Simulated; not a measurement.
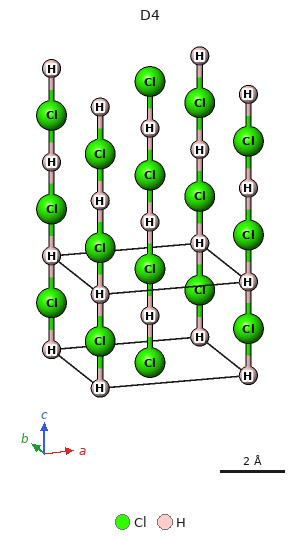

A crystal of HCl (set up in Fmmm), relaxed (cell and atoms) with several dispersion corrections. The picture shows the result with D4. Style: ball-and-stick. Shown: the conventional cell (2 times the calculation's cell), repeated 1 × 1 × 3 with one cell outlined, slightly off an axis. Lengths and directions refer to the drawn axes.

Computed with an electronic-structure code: r2SCAN, built-in PAW. Set-up: plane-wave cutoff 500 eV; k-point mesh 9 × 9 × 9; occupations fermi-dirac; smearing width 0.05 eV; no spin polarisation; cell and atoms relaxed; force threshold 0.01 eV/Å.

```json
{"dispersion correction": "D3(BJ)-ATM", "volume (Å³/atom)": "?", "a (Å)": "?", "c (Å)": "?"}
{"dispersion correction": "D4", "volume (Å³/atom)": "18.512", "a (Å)": "4.920", "c (Å)": "3.059"}
{"dispersion correction": "none", "volume (Å³/atom)": "19.746", "a (Å)": "5.079", "c (Å)": "3.061"}
{"dispersion correction": "rVV10", "volume (Å³/atom)": "17.747", "a (Å)": "4.816", "c (Å)": "3.061"}
{"dispersion correction": "D3(BJ)", "volume (Å³/atom)": "18.237", "a (Å)": "4.884", "c (Å)": "3.058"}
```

Fill in the missing row.

With D3(BJ)-ATM the volume falls between D3(BJ) (18.237) and D4 (18.512). The calculation gives 18.412 Å³/atom (a = 4.907 Å, c = 3.059 Å). In order of volume: rVV10 < D3(BJ) < D3(BJ)-ATM < D4 < none; the spread is 11.3 %.

Whether another phase lies lower wasn't checked.

Time and hardware: 5 timed runs behind this (inputs of 2 atoms) took 78 s to 2.2 min of wall time each (median 81 s), on 2 threads of Arm Neoverse V1. Of these: r2SCAN+D3(BJ) cell relaxation, 78 s; r2SCAN+D4 cell relaxation, 81 s; r2SCAN cell relaxation, 86 s. The times give a sense of scale, and aren't a controlled comparison. The hosts were shared, so the times are rough. The program was a development build.
